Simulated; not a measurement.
Run report: Si₁₂O₂₃ (charge +2), field-gradient calculation (part 1 of 3)

System: Si₁₂O₂₃ (defect cell, 35 atoms in the cell, total charge +2).
Method: DFT, PBE, plane-wave PAW, default files, scalar-relativistic, no spin polarisation.

The structure derives from a Materials Project entry. It belongs to a series of runs on one base structure; here: O vacancy, charge +2, host positions. Figures and captions count atoms from 1; the log counts them from 0 in places.

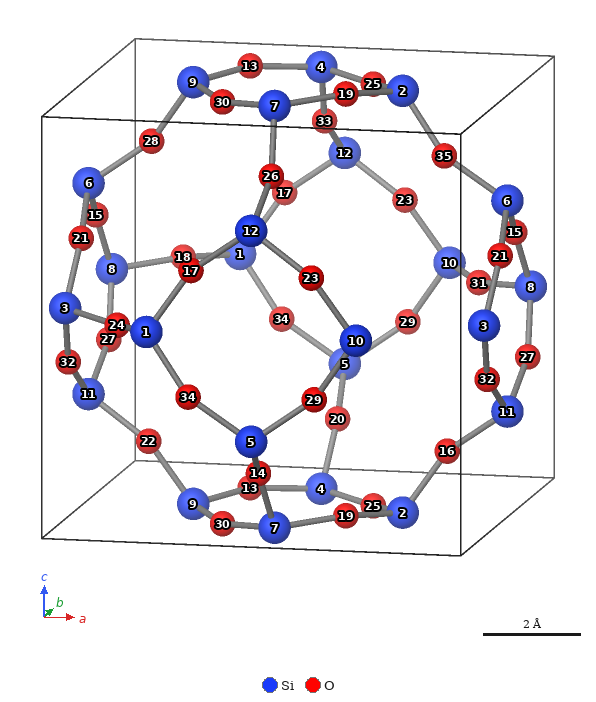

*The structure as given in the input (ball-and-stick view of the cell of the calculation, seen slightly off an axis; atoms are numbered from 1 in the order of the input).*

Near neighbours in the crystal (not all of them lie inside the picture): Si has 4 O at 1.61 Å; Si has 3 O at 1.61 Å; O has 2 Si at 1.61 Å.

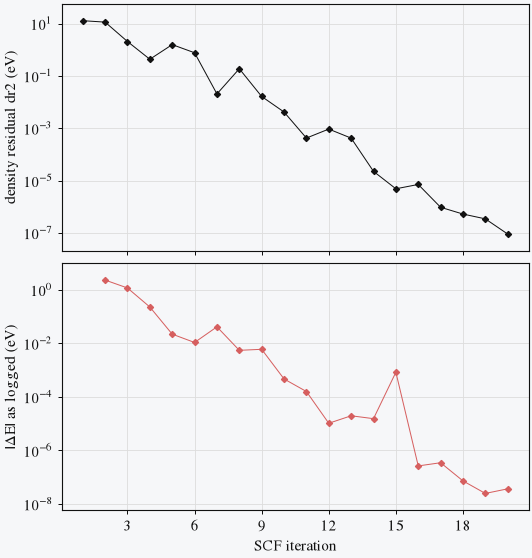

*Convergence of the self-consistent field: density residual dr2 and size of the energy change against the SCF iteration.*

The residual falls unevenly and jumps up by a factor of two or more 3 times on the way down.

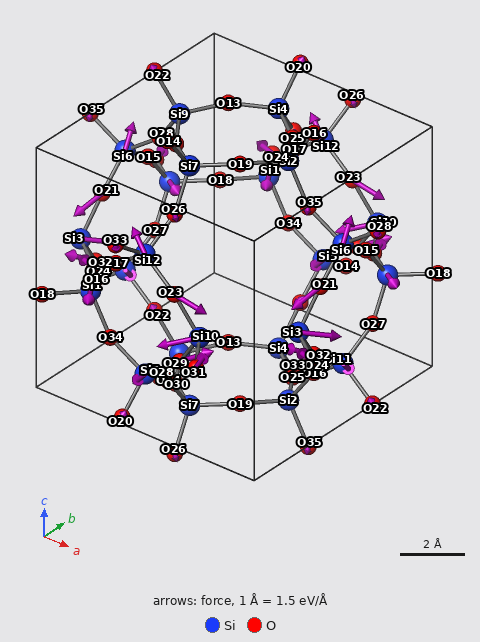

*Forces on the atoms as pink arrows (ball-and-stick view of the cell of the calculation, seen at an oblique angle; bonded neighbours outside the cell are drawn too; atoms are numbered from 1 in the order of the input); the smallest are left out.*

The largest act on Si3, Si10 (2.10 eV/Å); O29, O32 (1.98 eV/Å); O21, O23 (1.86 eV/Å); Si1, Si8 (1.56 eV/Å), among others. The geometry is not a stationary point of this energy.

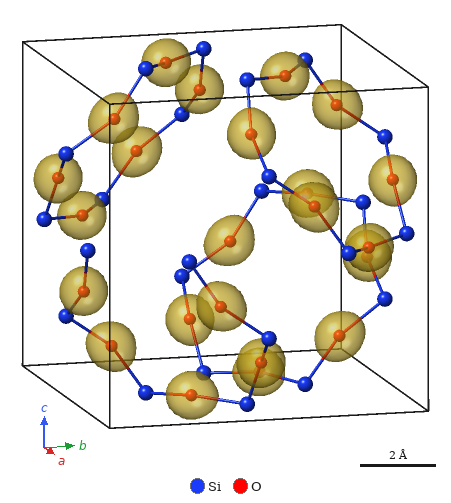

*Isosurface of the valence electron density at 1.5 e/Å³ (yellow), seen slightly off an axis. Sticks mark near contacts. The outline is the calculation cell.*

At this value the density breaks into separate islands; it holds about 50 % of the electrons treated as valence. It is pinched off along the Si–O (1.61 Å) contacts. On the grid the lowest density along these lines, outside the cores, is 1 e/Å³ (Si–O, 1.61 Å). The fields are those of the smooth PAW valence density.

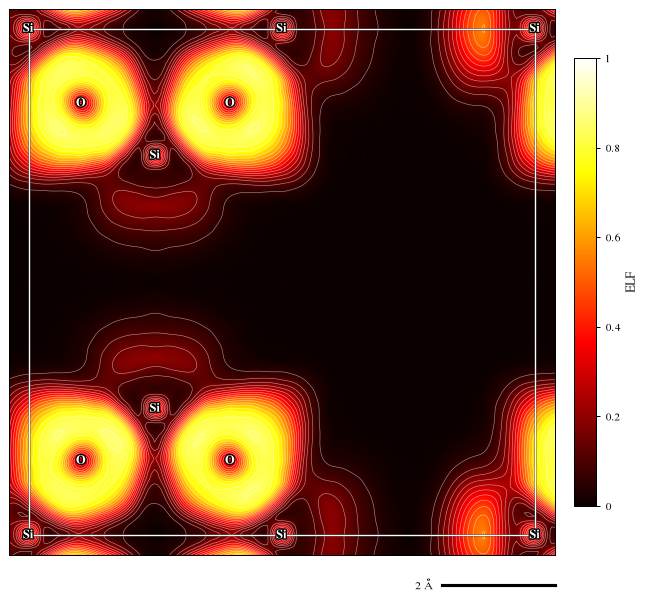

*ELF on the (100) plane of the calculation cell.*

The section cuts through Si and O sites.

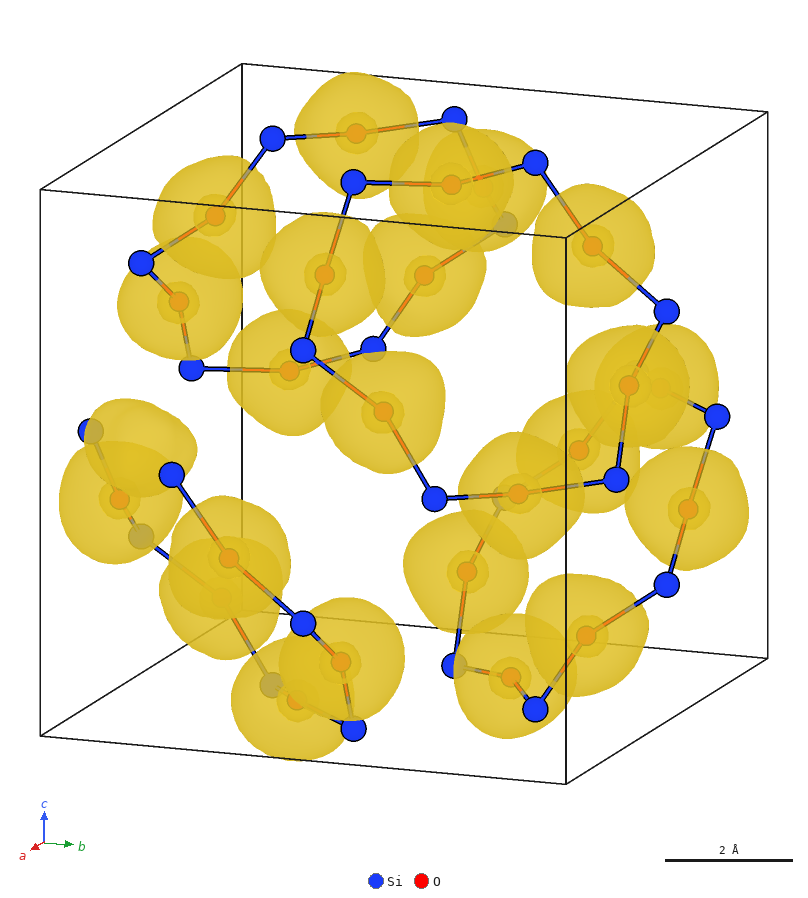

*Isosurface of the electron localisation function at 0.65 (yellow), seen slightly off an axis. Only the valence region is drawn (cores and ρ < 0.01 e/Å³ removed). Sticks mark near contacts. The outline is the calculation cell.*



The input and output of the run follow.

### Input file
```yaml
crystal:
  lattice:
    - [8.91698266, 0.0, 0.0]
    - [0.0, 8.91698266, 0.0]
    - [0.0, 0.0, 8.91698266]
  atoms:
    - { symbol: Si, position: [0.25, 0.0, 0.5] }
    - { symbol: Si, position: [0.75, 0.5, 0.0] }
    - { symbol: Si, position: [0.0, 0.25, 0.5] }
    - { symbol: Si, position: [0.5, 0.75, 0.0] }
    - { symbol: Si, position: [0.5, 0.0, 0.25] }
    - { symbol: Si, position: [0.0, 0.5, 0.75] }
    - { symbol: Si, position: [0.5, 0.25, 0.0] }
    - { symbol: Si, position: [0.0, 0.75, 0.5] }
    - { symbol: Si, position: [0.25, 0.5, 0.0] }
    - { symbol: Si, position: [0.75, 0.0, 0.5] }
    - { symbol: Si, position: [0.0, 0.5, 0.25] }
    - { symbol: Si, position: [0.5, 0.0, 0.75] }
    - { symbol: O, position: [0.35285604, 0.64714396, 0.01550144] }
    - { symbol: O, position: [0.48449856, 0.14714396, 0.14714396] }
    - { symbol: O, position: [0.98449856, 0.64714396, 0.64714396] }
    - { symbol: O, position: [0.85285604, 0.51550144, 0.14714396] }
    - { symbol: O, position: [0.35285604, 0.01550144, 0.64714396] }
    - { symbol: O, position: [0.14714396, 0.85285604, 0.51550144] }
    - { symbol: O, position: [0.64714396, 0.35285604, 0.01550144] }
    - { symbol: O, position: [0.51550144, 0.85285604, 0.14714396] }
    - { symbol: O, position: [0.01550144, 0.35285604, 0.64714396] }
    - { symbol: O, position: [0.14714396, 0.48449856, 0.14714396] }
    - { symbol: O, position: [0.64714396, 0.98449856, 0.64714396] }
    - { symbol: O, position: [0.14714396, 0.14714396, 0.48449856] }
    - { symbol: O, position: [0.64714396, 0.64714396, 0.98449856] }
    - { symbol: O, position: [0.51550144, 0.14714396, 0.85285604] }
    - { symbol: O, position: [0.01550144, 0.64714396, 0.35285604] }
    - { symbol: O, position: [0.14714396, 0.51550144, 0.85285604] }
    - { symbol: O, position: [0.64714396, 0.01550144, 0.35285604] }
    - { symbol: O, position: [0.35285604, 0.35285604, 0.98449856] }
    - { symbol: O, position: [0.85285604, 0.85285604, 0.48449856] }
    - { symbol: O, position: [0.98449856, 0.35285604, 0.35285604] }
    - { symbol: O, position: [0.48449856, 0.85285604, 0.85285604] }
    - { symbol: O, position: [0.35285604, 0.98449856, 0.35285604] }
    - { symbol: O, position: [0.85285604, 0.48449856, 0.85285604] }
total_charge: 2
kpoints:
  mp_grid: { grid: [2, 2, 2] }
scf:
  occupations: { method: fermi_dirac, width: 0.01 }
hamiltonian:
  xc: pbe
  pseudopotentials: { kind: paw }
output:
  forces: true
  stress: true
  populations: true
  efg: { quadrupole_moments_barn: { O: -0.02558 }, contact_densities: true }
  write_density: true
  write_potential: true
  elf: true
  volumetric_format: npy
```

Command:
```bash
dft run input.yaml --threads 1 --pin off --max-ram 3072MiB --backend cpu --events-out ev --progress --plain --runs-dir out
```

### Log
```
Engine: dft, aarch64-unknown-linux-gnu
Pseudopotentials: kind: paw
Pseudopotential: Si, paw, valence charge 4, recommended cutoff 420 eV (normal), Si.paw
Pseudopotential: O, paw, valence charge 6, recommended cutoff 420 eV (normal), O.paw
Functional definition: PBE
  parameter kappa = 0.804
  parameter beta = 0.06672455060314922
  exchange = pbe_x(kappa = kappa, mu = beta*pi^2/3)
  correlation = pbe_c(beta = beta)
Crystal: 35 atoms, lattice volume = 709.012 Å³
Basis set: ecut = 420 eV, 13949 PW (Γ), exchange–correlation on 120×120×120 points (8 copies of the dense FFT grid, shifted against one another)
Bands: 127, of which v1, the nominal top of the filled ones, is band 92 counted from 1 (91 counted from 0)
Symmetry: 2 space group operations
Space group: Cm (ITA 8), of the structure as read, at distance tolerance 8.9e-5 Å
k-points: 6 of 8
Non-local potential: Si, projectors of the file, l = 0: 2, l = 1: 2, l = 2: 2
Non-local potential: O, projectors of the file, l = 0: 2, l = 1: 2, l = 2: 1
PAW form: soft (Blöchl's): semilocal exchange-correlation on the pseudo side does not see the compensation charge
PAW one-centre angular grid: Si, 110 points (default); XC on 64 Gauss nodes
PAW one-centre angular grid: O, 110 points (default); XC on 64 Gauss nodes
Initial density: superposition of atomic densities (neutral atoms scaled as one to the charged cell's electrons: chi_scale 0, normalization atom), corrected by the library's trained network
Initial wavefunctions: pseudopotential atomic-orbital guess
Functional: x = pbe(κ = 0.804, μ = 0.2195149727645171), c = pbe(β = 0.06672455060314922)
```

Run time: the run behind this (35 atoms in its input) took 81 s on one thread of Arm Neoverse V1. The machine was shared, and the program was a development build.
